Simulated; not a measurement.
**A series of single points on TaN**

System: TaN (R3m, 2 atoms in the cell).
Method: DFT PBE, scalar-relativistic, plane waves, PAW, no spin polarisation.

The 8 runs differ only in the geometry, by a shift of atoms along one path in a fixed cell. The shift s is measured from run 5: N2 moves along the Cartesian direction (0.58, 0.58, 0.58), and Ta1 with it in fixed proportion. The structure derives from an entry of the Crystallography Open Database.

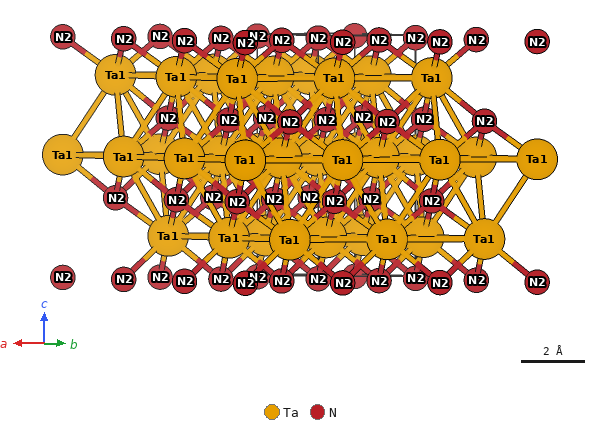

Figure 1. The structure of run 5 (ball-and-stick view of the cell 3 times as large as that of the calculation, set on its symmetry axes, repeated 3 × 3 × 1, seen at an oblique angle; atoms are numbered from 1 in the order of the input). An atom can appear more than once, as a periodic image.

**Input of run 5**
```yaml
crystal:
  lattice:
    - [0.0, 2.208634778, 2.208634778]
    - [2.208634778, 0.0, 2.208634778]
    - [2.208634778, 2.208634778, 0.0]
  atoms:
    - { symbol: Ta, position: [0.4992411807, 0.4992411807, 0.4992411807] }
    - { symbol: "N", position: [0.0098027231, 0.0098027231, 0.0098027231] }
basis:
  ecutwfc: 420
kpoints:
  mp_grid: { grid: [24, 24, 24] }
hamiltonian:
  xc: pbe
scf:
  occupations: { method: gaussian, width: 0.15 }
output:
  forces: true
  stress: true
  eigenvalues: true
```

Command:
```bash
dft run input.yaml --threads 2 --pin off --max-ram 5120MiB --backend cpu --events-out ev --progress --plain --runs-dir out
```

Lattice vectors (Å) and fractional positions of run 5:
```
   0.000000    2.208635    2.208635
   2.208635    0.000000    2.208635
   2.208635    2.208635    0.000000
Ta  0.499241  0.499241  0.499241
N   0.009803  0.009803  0.009803
```

Run 7 differs from it as follows:
```diff
-    - { symbol: Ta, position: [0.4992411807, 0.4992411807, 0.4992411807] }
-    - { symbol: "N", position: [0.0098027231, 0.0098027231, 0.0098027231] }
+    - { symbol: Ta, position: [0.4984823614, 0.4984823614, 0.4984823614] }
+    - { symbol: "N", position: [0.0196054461, 0.0196054461, 0.0196054461] }
```

**Results, with one run withheld**

```tsv
run	shift s of N2 (Å)	free energy per atom, from the lowest run given (meV)	pressure (GPa)	force along the path (eV/Å)
1	−0.2750	89.86	7.23	1.975
2	−0.1750	19.78	1.82	0.870
3	−0.0500	0.00	0.10	−0.204
4	−0.0250	3.85	0.45	−0.414
5	0.0000	10.39	1.02	−0.634
6	0.0500	32.21	2.85	−1.121
7	0.0750	?	?	?
8	0.1000	67.04	5.55	−1.677
```

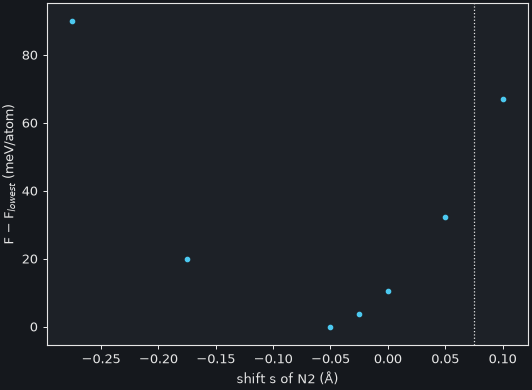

Figure 2. Free energy per atom of the runs given; the dotted line marks run 7.

Fit the runs given and predict run 7.

A cubic polynomial in the coordinate, fitted to the 7 runs given, misses them by at most 0.96 meV per atom. With x = s + 0.0536, it reads F = −1.1778 + 100.65 x + 2254.1 x² − 248.05 x³ (meV per atom). At run 7 it gives 48.52 meV per atom, and the run itself gives 47.89. The slope of the fit gives a force −dF/ds of −1.336 eV/Å along the path (summed over the atoms that move), and the printed forces give −1.391 eV/Å. The fit has its minimum at s = −0.0758 Å. The fit misses that run by 0.63 meV per atom.

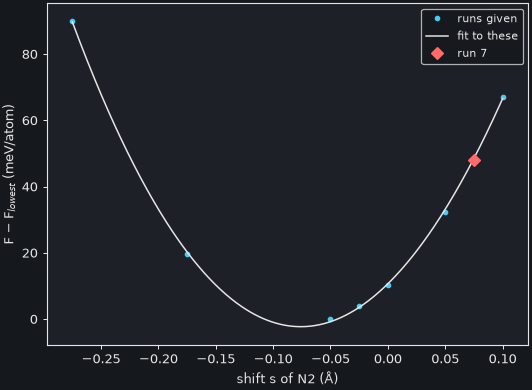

Figure 3. The fit and the withheld run.

**Output, shortened to warnings, some set-up lines, iterations and results (run 7)**
```
Basis set: ecut = 420 eV, 411 PW (Γ), exchange–correlation on 48×48×48 points (8 copies of the dense FFT grid, shifted against one another)
Symmetry: 6 space group operations
k-points: 1313 of 13824 (time reversal used)
Initial density: superposition of atomic densities (neutral atoms: chi_scale 0, normalization atom), corrected by the library's trained network
[...]
SCF iter   1: F=—  HF=-10317.823592 eV  |F-HF|=—  |Δ(HF+E_count)|=         —  Δρ=3.89e-3  dr2=2.15e-3  ethr=1.77e-3  ⟨swp⟩=5.1  Hψ=84455  notcnv=0
SCF iter   2: F=—  HF=-10317.824038 eV  |F-HF|=—  |Δ(HF+E_count)|=   4.46e-4  Δρ=2.21e-3  dr2=8.05e-4  ethr=1.19e-5  ⟨swp⟩=1.9  Hψ=32392  notcnv=0
SCF iter   3: F=—  HF=-10317.824056 eV  |F-HF|=—  |Δ(HF+E_count)|=   1.82e-5  Δρ=4.29e-4  dr2=2.24e-5  ethr=4.47e-6  ⟨swp⟩=2.1  Hψ=22839  notcnv=0
SCF iter   4: F=—  HF=-10317.824048 eV  |F-HF|=—  |Δ(HF+E_count)|=   8.48e-6  Δρ=1.33e-4  dr2=1.40e-6  ethr=1.24e-7  ⟨swp⟩=2.2  Hψ=28438  notcnv=0
SCF iter   5: F=-10317.824047 eV  HF=-10317.824048 eV  |F-HF|=4.58e-8  |Δ(HF+E_count)|=   2.79e-7  Δρ=2.19e-5  dr2=6.07e-8  ethr=7.80e-9  ⟨swp⟩=2.1  Hψ=23232  notcnv=0
SCF iter   6: F=-10317.824047 eV  HF=-10317.824047 eV  |F-HF|=4.90e-9  |Δ(HF+E_count)|=   2.07e-8  Δρ=8.65e-6  dr2=7.03e-9  ethr=3.37e-10  ⟨swp⟩=2.8  Hψ=64835  notcnv=0
SCF 1 converged in 6 iterations: F = -10317.824047 eV  dr2 = 7.03e-9
SCF converged after 6 iterations
Free energy (F): -10317.824047 eV
Harris-Foulkes:  -10317.824047 eV  (|F-HF|=4.90e-9)
Internal energy: -10317.814815 eV  (E = F + TS)
E sigma→0 (E₀):  -10317.819431 eV
Entropy (-TS):   -0.009233 eV (-4.616 meV/atom)
Fermi energy:    21.322506 eV
--- Per-component energies (eV) ---
  E_band       = -49.121462
  E_kinetic    = 501.081809
  E_local      = -597.527273  (includes V_loc(G=0)·N_el)
  E_nonlocal   = 60.144318
  E_hartree    = 201.278210
  E_xc         = -280.091700
  E_vxc        = -282.595343  (∫ρ·V_xc dr)
  E_paw        = -8524.386328  (= ΣΔE_a)
  E_vpaw       = -132.780286  (= ΣTr[D̂ρ^β])
  E_aug_tail   = 0.000267  (compensation charges beyond the density's cutoff)
  E_ewald      = -1678.314118
  E_smearing   = -0.009233  (= −TS)
  E_closure    = -0.000000  (closes the sum)
  Σ components = -10317.824047   (vs F -10317.824047, Δ=0.00e0)
--- Forces (eV/Å), atoms counted from 1 ---
  atom   1  Ta     0.74514358     0.74514358     0.74514358
  atom   2  N     -0.74515327    -0.74515327    -0.74515327
  max |Σ_I F_I| component: 9.69e-6 eV/Å
--- Stress (GPa, compression-positive) ---
        4.089066      -1.164927      -1.164927
       -1.164927       4.089066      -1.164927
       -1.164927      -1.164927       4.089066
  P = ⅓ Tr σ = 4.0891 GPa (40.891 kbar)
```

Notes: Spin–orbit coupling is left out, which matters for Ta.

Timing: 8 timed runs behind this (PBE single point; inputs of 2 atoms) took 19 to 29 s of wall time each (median 24 s), on 2 threads of Intel Xeon Platinum 8259CL (Skylake/Cascade Lake). The hosts were shared with other jobs. The program was a development build.
